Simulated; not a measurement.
A series of calculations on ScGa3

## 1. Relaxation

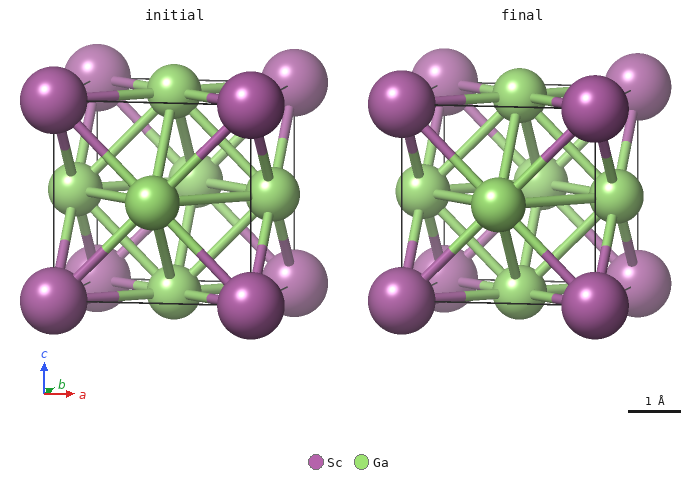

The structure of a crystal of ScGa3 (set up in Pm-3m) before (left) and after (right) a relaxation, at one scale.

The picture is a ball-and-stick view of the cell of the calculation, seen slightly off an axis.

Case: relaxed at 10 GPa.

Level of theory: DFT LDA, scalar-relativistic, plane waves, PAW.

Input file:
```yaml
crystal:
  lattice:
    - [3.9581957503, 0.0, 0.0]
    - [0.0, 3.9581957503, 0.0]
    - [0.0, 0.0, 3.9581957503]
  atoms:
    - { symbol: Sc, position: [0.0, 0.0, 0.0] }
    - { symbol: Ga, position: [0.0, 0.5, 0.5] }
    - { symbol: Ga, position: [0.5, 0.0, 0.5] }
    - { symbol: Ga, position: [0.5, 0.5, 0.0] }
basis:
  ecutwfc: 420
kpoints:
  mp_grid: { grid: [10, 10, 10] }
hamiltonian:
  xc: lda
scf:
  occupations: { method: fermi_dirac, width: 0.15 }
output:
  forces: true
  stress: true
  eigenvalues: true
relax:
  adjacent_minimum: "off"
  f_tol: 0.001
  max_steps: 60
  cell: { stress_tol: 0.02, p_target: 10.0 }
```

Launched with:
```bash
dft run input.yaml --threads 1 --pin off --max-ram 3072MiB --backend cpu --events-out ev --progress --plain --runs-dir out
```

Describe what moved and what it gained.

The energy rises by 35.2 meV per atom in 4 accepted moves (6 points after the start). With the target pressure of 10 GPa, the enthalpy E + pV changes by −20.5 meV per atom. All forces vanish by symmetry, so only the cell relaxes. Pressure: 3.00 GPa at the start and 10.00 GPa at the end. At 2 points the geometry stayed and the basis and grid were re-selected for the new cell (energy shift of 0.2 meV per atom at most each time). No atom moves by more than 0.005 Å relative to the cell. Cell: a = b = c 3.958 → 3.881 Å (−2.0 %). Volume −5.8 %. Among the contacts that change: Sc1–Ga2 2.799 → 2.744 Å, Ga2–Ga3 2.799 → 2.744 Å. The space group stays Pm-3m (No. 221).

## 2. Relaxation

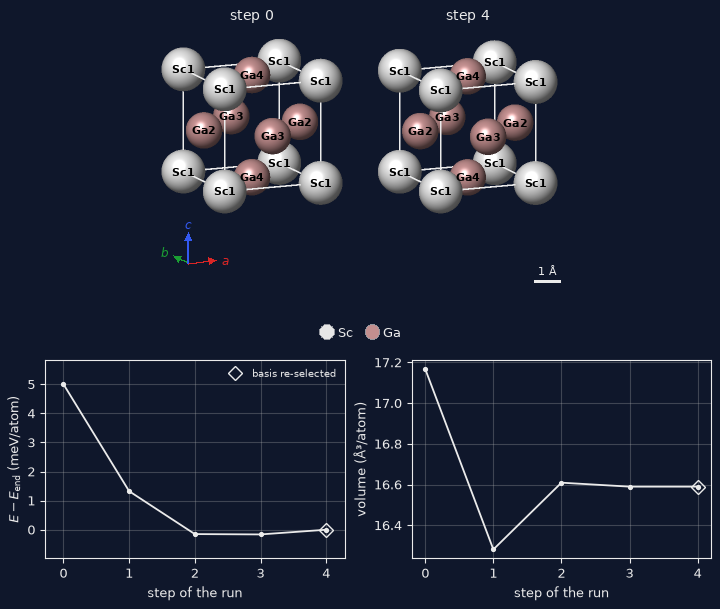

First and last geometry of a relaxation of crystalline ScGa3 (set up in Pm-3m), with the history of the run. Style: spheres-only. Shown: the cell of the calculation, slightly off an axis.

Method: DFT PBEsol, scalar-relativistic, plane waves, PAW.

The input:
```yaml
crystal:
  lattice:
    - [4.095, 0.0, 0.0]
    - [0.0, 4.095, 0.0]
    - [0.0, 0.0, 4.095]
  atoms:
    - { symbol: Sc, position: [0.0, 0.0, 0.0] }
    - { symbol: Ga, position: [0.0, 0.5, 0.5] }
    - { symbol: Ga, position: [0.5, 0.0, 0.5] }
    - { symbol: Ga, position: [0.5, 0.5, 0.0] }
basis:
  ecutwfc: 420
kpoints:
  mp_grid: { grid: [10, 10, 10] }
hamiltonian:
  xc: pbesol
scf:
  occupations: { method: gaussian, width: 0.1 }
output:
  forces: true
  stress: true
  eigenvalues: true
relax:
  adjacent_minimum: "off"
  f_tol: 0.005
  max_steps: 80
  cell: { stress_tol: 0.05 }
```

Command:
```bash
dft run input.yaml --threads 1 --pin off --max-ram 2560MiB --backend cpu --events-out ev --progress --plain --runs-dir out
```

**Read the history and describe the run.**

It converged. The atoms keep their places relative to the cell (all moves are under 0.005 Å). Cell: a = b = c 4.095 → 4.049 Å (−1.1 %). Volume −3.4 %. Near-neighbour distances that change, for instance: Sc1–Ga2 2.896 → 2.863 Å, Ga2–Ga3 2.896 → 2.863 Å. The space group stays Pm-3m (No. 221). The energy falls by 5.0 meV per atom in 3 accepted moves (4 points after the start). All forces vanish by symmetry, so only the cell relaxes. The pressure goes from −2.69 to 0.00 GPa. At 1 point the geometry stayed and the basis and grid were re-selected for the new cell (energy shift of 0.2 meV per atom at most each time).

## 3. Series

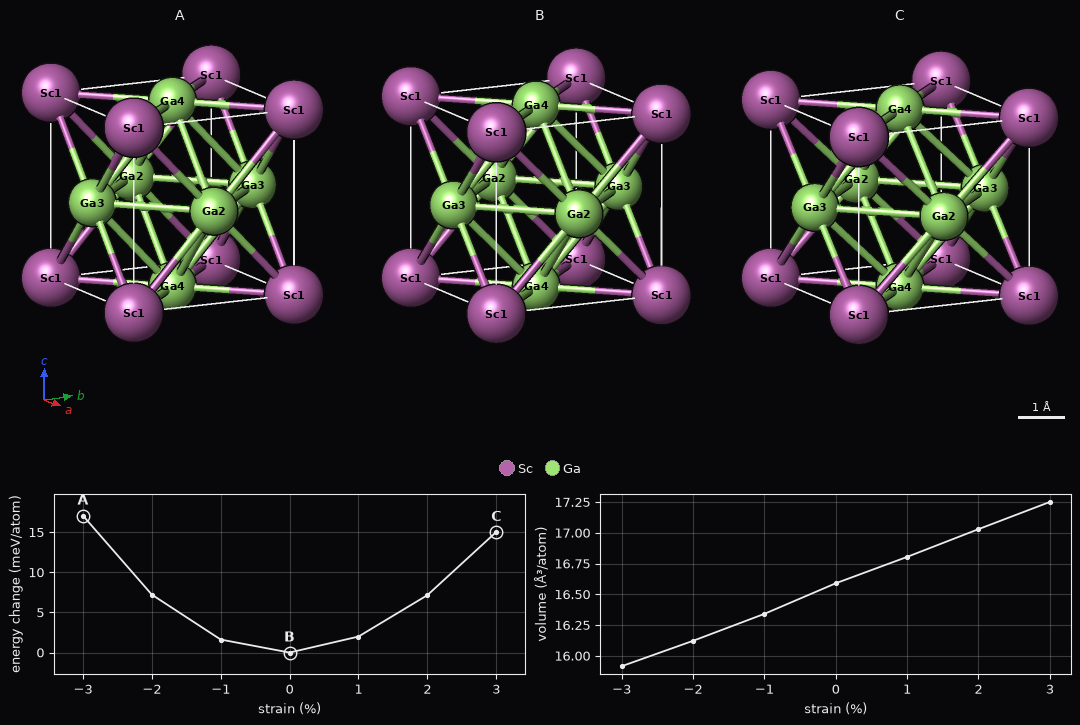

Members of a series of calculations on solid ScGa3 (set up in Pm-3m), marked on the first curve. A ball-and-stick model of the cell of the calculation, seen from a free direction.

The calculation used an electronic-structure code, DFT PBEsol, scalar-relativistic, plane waves, PAW. (plane-wave cutoff 420 eV; k-point mesh 14 × 14 × 14; occupations gaussian; smearing width 0.1 eV; no spin polarisation)

**Which kind of strain is it, and how does the structure respond?**

Biaxial strain in the a–b plane, c and atoms relaxed. A (strain −3.0 %): energy change 17.1 meV/atom, volume 15.92 Å³ per atom. B (strain 0.0 %): energy change 0.0 meV/atom, volume 16.59 Å³ per atom. C (strain 3.0 %): energy change 15.0 meV/atom, volume 17.25 Å³ per atom. The rest compares A with C. The drawn cell changes as follows: a = b 3.927 → 4.170 Å (+6.2 %), c 4.128 → 3.968 Å (−3.9 %); the volume changes by +8.4 %. Near-neighbour distances before and after: Ga–Ga 2.777 → 2.949 Å, Ga–Sc 2.777 → 2.949 Å, Ga–Ga 2.849 → 2.878 Å.

Wall time of the runs with 4 atoms in the input, where recorded: PBEsol single point, 13 s; LDA cell relaxation, 35 s; PBEsol cell relaxation (7 runs), 53 s to 2.3 min each. They ran on one thread of various Arm Neoverse and Intel Xeon processors. This isn't a like-for-like benchmark. The hosts were shared, and the program was a development build.
